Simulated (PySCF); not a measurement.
## A series of single points on KI

System: KI (Fm-3m, 2 atoms in the cell).
Method: Kohn-Sham DFT of a periodic cell in Gaussian orbitals, LDA, DZVP-MOLOPT-SR/GTH-PBE, no spin polarisation (PySCF 2.14.0).

The 7 runs differ only in the geometry, by an even scaling of the cell at fixed fractional positions. The structure derives from an entry of the Crystallography Open Database.

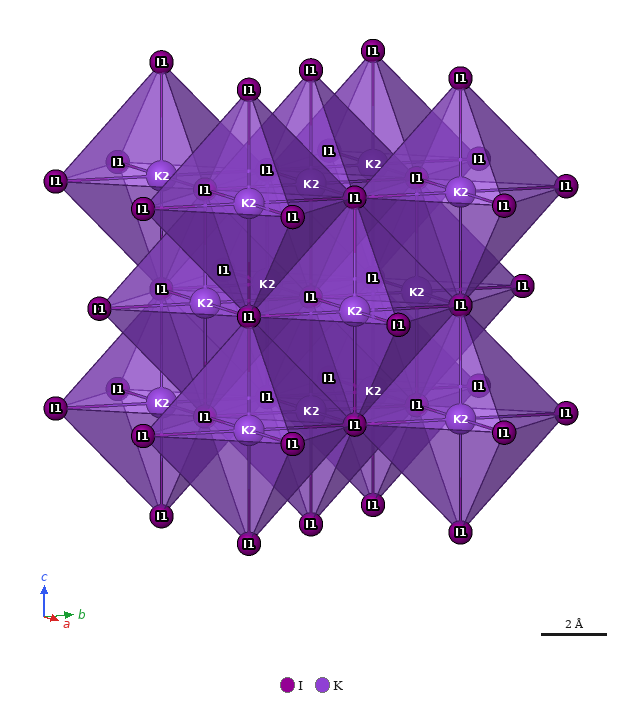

Figure 1. The structure of run 4 (polyhedral view of the cell 4 times as large as that of the calculation, set on its symmetry axes, seen slightly off an axis; polyhedra are completed across the faces of the cell; atoms are numbered from 1 in the order of the input). An atom can appear more than once, as a periodic image.

**Input of run 4**
```python
import json
import numpy as np
from pyscf.pbc import gto, scf, dft, df
from pyscf.pbc.tools import pyscf_ase
from ase.spacegroup import crystal

atoms = crystal(['I', 'K'], [[0.5, 0.0, 0.0], [0.0, 0.0, 0.0]],
                spacegroup=225, setting=1, cellpar=[7.06555, 7.06555, 7.06555, 90.0, 90.0, 90.0], primitive_cell=True)  # Fm-3m: I 4b, K 4a
cell = pyscf_ase.cell_from_ase(atoms)
cell.basis = {'I': 'DZVP-MOLOPT-SR-GTH-q7', 'K': 'DZVP-MOLOPT-SR-GTH-q9'}
cell.pseudo = {'I': 'GTH-PBE-q7', 'K': 'GTH-PBE-q9'}
cell.ke_cutoff = 86  # hartree
cell.exp_to_discard = 0.02
cell.precision = 1e-08
cell.space_group_symmetry = True
cell.symmorphic = False
cell.max_memory = 5880  # MB
cell.verbose = 4
cell.build()

res = {}
kpts = cell.make_kpts([3, 3, 3], space_group_symmetry=True, time_reversal_symmetry=True)
cell.space_group_symmetry = False  # the mesh holds the operations; no search on the supercells of the integral code
mf = dft.KRKS(cell, kpts, xc='LDA_X,LDA_C_PW')
mf = mf.multigrid_numint()
mf = mf.smearing(sigma=0.00183747, method='fermi')  # hartree
mf.conv_tol = 1e-07
mf.max_cycle = 60

atoms.calc = pyscf_ase.PySCF(method=mf)
print('ASE energy = %.8f eV' % atoms.get_potential_energy())
mf = atoms.calc.method_scan
res.update(converged=bool(mf.converged), e_tot=mf.e_tot, nelec=cell.nelectron, nao=cell.nao, mesh=list(map(int, cell.mesh)), a=cell.lattice_vectors().tolist(), coords=cell.atom_coords().tolist(),
           mo_energy=[np.real(x).tolist() for x in mf.mo_energy], mo_occ=[np.real(x).tolist() for x in mf.mo_occ])
res.update(e_free=mf.e_free, e_zero=mf.e_zero)
res.update(kpts=kpts.kpts_scaled_ibz.tolist(), weights=kpts.weights_ibz.tolist())
res['parts'] = {k: float(np.real(v)) for k, v in mf.scf_summary.items() if np.isscalar(v)}
json.dump(res, open('results.json', 'w'))
if not mf.converged:
    raise SystemExit('SCF not converged')

print('levels (eV)')
for i, kp in enumerate(res['kpts'][:40]):
    print('k %7.4f %7.4f %7.4f  ' % tuple(kp), ' '.join('%.3f' % (x * 27.211386) for x in res['mo_energy'][i][:13]))

mf = mf.to_khf()  # unfold to the whole mesh
kpts = mf.kpts
# Mulliken populations
dm, s = np.asarray(mf.make_rdm1()), np.asarray(mf.get_ovlp())
sites = cell.aoslice_by_atom()[:, 2:]
tot = np.einsum('kij,kji->i', dm, s).real / len(kpts)
res['mulliken'] = [cell.atom_charge(i) - tot[a0:a1].sum() for i, (a0, a1) in enumerate(sites)]
print('Mulliken charges', np.round(res['mulliken'], 5))
res['done'] = True
json.dump(res, open('results.json', 'w'))
```

Command:
```bash
OMP_NUM_THREADS=4 python -u run.py > log
```

Lattice vectors (Å) and fractional positions of run 4:
```
   0.000000    3.532775    3.532775
   3.532775    0.000000    3.532775
   3.532775    3.532775    0.000000
I   0.500000  0.500000  0.500000
K   0.000000  0.000000  0.000000
```

Run 6 has the same physical settings and fractional positions; its lattice vectors (Å) are:
```
   0.000000    3.579264    3.579264
   3.579264    0.000000    3.579264
   3.579264    3.579264    0.000000
```

**Results, with one run withheld**

```tsv
run	volume per atom (Å³)	free energy per atom, from the lowest run given (meV)	gap on the mesh (eV)
1	41.445	0.00	3.66
2	42.327	1.91	3.61
3	43.209	5.31	3.56
4	44.091	10.04	3.51
5	44.973	15.93	3.46
6	45.854	?	?
7	46.736	30.64	3.38
```

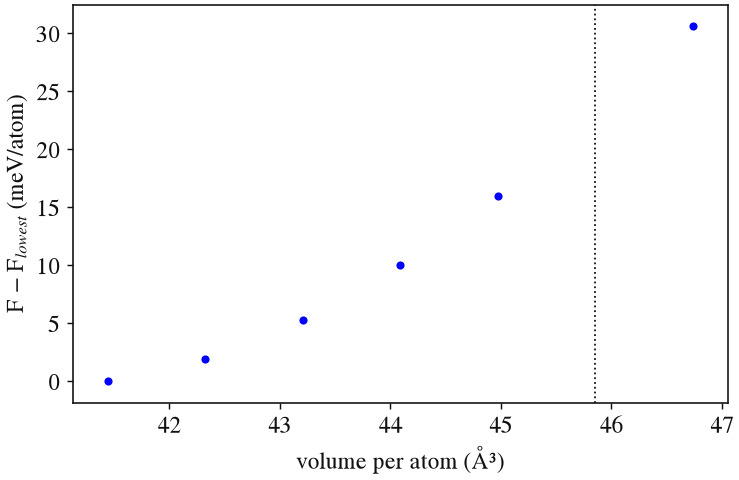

Figure 2. Free energy per atom of the runs given; the dotted line marks run 6.

Fit the runs given and predict run 6.

A cubic polynomial in V^(−2/3) (the Birch–Murnaghan form), fitted to the 6 runs given, misses them by under 0.01 meV per atom. With x = V^(−2/3) − 0.08055 Å⁻², it reads F = 8.0238 − 4490.3 x + 5.9042e+05 x² + 3.3144e+06 x³ (meV per atom). At run 6 it gives 22.83 meV per atom, and the run itself gives 22.84. The fit has no minimum inside this range. The gap on the mesh goes, without turning, from 3.66 eV in run 1 to 3.38 eV in run 7; run 6 has 3.42 eV. These are gaps of this functional on this mesh, which can miss the band edges; they aren't the measured gap.

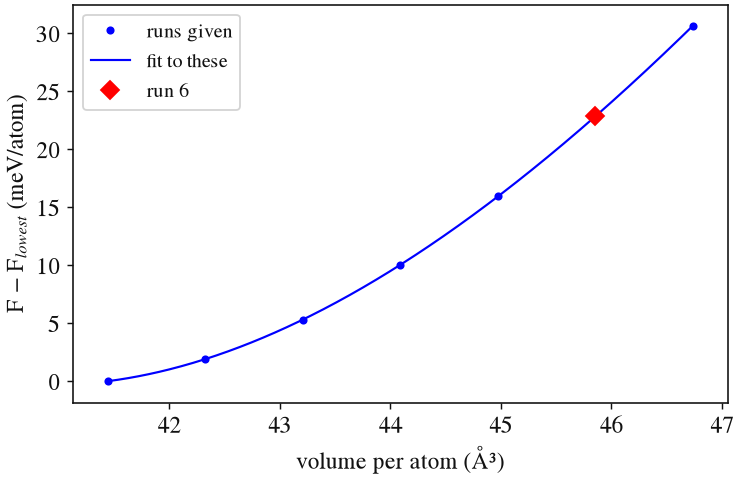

Figure 3. The fit and the withheld run.

**Output, shortened to warnings, some set-up lines, iterations and results (run 6)**
```
k-points in IBZ                         weights
k-points in IBZ                         weights
k-points in IBZ                         weights
[...]
cycle= 1 E= -39.7008428243343  delta_E= -0.0571  |g|= 0.0889  |ddm|= 7.25
cycle= 2 E= -39.7008836198522  delta_E= -4.08e-05  |g|= 0.0836  |ddm|= 0.586
cycle= 3 E= -39.7010959188902  delta_E= -0.000212  |g|= 0.00255  |ddm|= 0.274
cycle= 4 E= -39.70109620803  delta_E= -2.89e-07  |g|= 0.000401  |ddm|= 0.0125
cycle= 5 E= -39.7010962140774  delta_E= -6.05e-09  |g|= 1.28e-05  |ddm|= 0.00269
    sigma = 0.00183747  Optimized mu = 0.103833611354  entropy = 1.78700625555e-14
nelec by numeric integration = 15.999999999995941
    Total E(T) = -39.7010962140781  Free energy = -39.7010962140781  E0 = -39.7010962140781
Extra cycle  E= -39.7010962140781  delta_E= -6.89e-13  |g|= 1.08e-05  |ddm|= 7.4e-05
converged SCF energy = -39.7010962140781
ASE energy = -1080.32185450 eV
levels (eV)
k  0.0000  0.0000  0.0000   -27.675 -10.974 -10.974 -10.974 -9.326 1.048 1.048 1.048 4.465 7.856 7.856 7.856 8.346
k -0.0000 -0.0000  0.3333   -27.674 -11.071 -10.977 -10.977 -9.137 -0.037 0.785 0.785 6.048 7.930 8.733 8.733 9.434
k -0.0000 -0.0000  0.6667   -27.674 -11.071 -10.977 -10.977 -9.137 -0.037 0.785 0.785 6.048 7.930 8.733 8.733 9.434
k  0.0000  0.3333 -0.0000   -27.674 -11.071 -10.977 -10.977 -9.137 -0.037 0.785 0.785 6.048 7.930 8.733 8.733 9.434
k  0.0000  0.3333  0.3333   -27.674 -11.027 -10.987 -10.987 -9.187 0.078 0.751 0.751 6.264 6.388 8.874 8.928 9.844
k  0.0000  0.3333  0.6667   -27.673 -11.046 -11.004 -10.983 -9.123 0.111 0.275 0.663 7.044 7.688 8.125 9.094 9.704
k  0.0000  0.6667 -0.0000   -27.674 -11.071 -10.977 -10.977 -9.137 -0.037 0.785 0.785 6.048 7.930 8.733 8.733 9.434
k  0.0000  0.6667  0.3333   -27.673 -11.046 -11.004 -10.983 -9.123 0.111 0.275 0.663 7.044 7.688 8.125 9.094 9.704
k  0.0000  0.6667  0.6667   -27.674 -11.027 -10.987 -10.987 -9.187 0.078 0.751 0.751 6.264 6.388 8.874 8.928 9.844
k  0.3333  0.0000  0.0000   -27.674 -11.071 -10.977 -10.977 -9.137 -0.037 0.785 0.785 6.048 7.930 8.733 8.733 9.434
k  0.3333  0.0000  0.3333   -27.674 -11.027 -10.987 -10.987 -9.187 0.078 0.751 0.751 6.264 6.388 8.874 8.928 9.844
k  0.3333  0.0000  0.6667   -27.673 -11.046 -11.004 -10.983 -9.123 0.111 0.275 0.663 7.044 7.688 8.125 9.094 9.704
k  0.3333  0.3333  0.0000   -27.674 -11.027 -10.987 -10.987 -9.187 0.078 0.751 0.751 6.264 6.388 8.874 8.928 9.844
k  0.3333  0.3333  0.3333   -27.674 -11.071 -10.977 -10.977 -9.137 -0.037 0.785 0.785 6.048 7.930 8.733 8.733 9.434
k  0.3333  0.3333  0.6667   -27.673 -11.046 -11.004 -10.983 -9.123 0.111 0.275 0.663 7.044 7.688 8.125 9.094 9.704
k  0.3333  0.6667  0.0000   -27.673 -11.046 -11.004 -10.983 -9.123 0.111 0.275 0.663 7.044 7.688 8.125 9.094 9.704
k  0.3333  0.6667  0.3333   -27.673 -11.046 -11.004 -10.983 -9.123 0.111 0.275 0.663 7.044 7.688 8.125 9.094 9.704
k  0.3333  0.6667  0.6667   -27.673 -11.046 -11.004 -10.983 -9.123 0.111 0.275 0.663 7.044 7.688 8.125 9.094 9.704
k  0.6667  0.0000  0.0000   -27.674 -11.071 -10.977 -10.977 -9.137 -0.037 0.785 0.785 6.048 7.930 8.733 8.733 9.434
k  0.6667  0.0000  0.3333   -27.673 -11.046 -11.004 -10.983 -9.123 0.111 0.275 0.663 7.044 7.688 8.125 9.094 9.704
[...]
```

Run times: 7 timed runs behind this (inputs of 2 atoms) took 2.3 to 2.7 min of wall time each (median 2.5 min), on 4 threads of Arm Neoverse V2. The hosts were shared with other jobs.
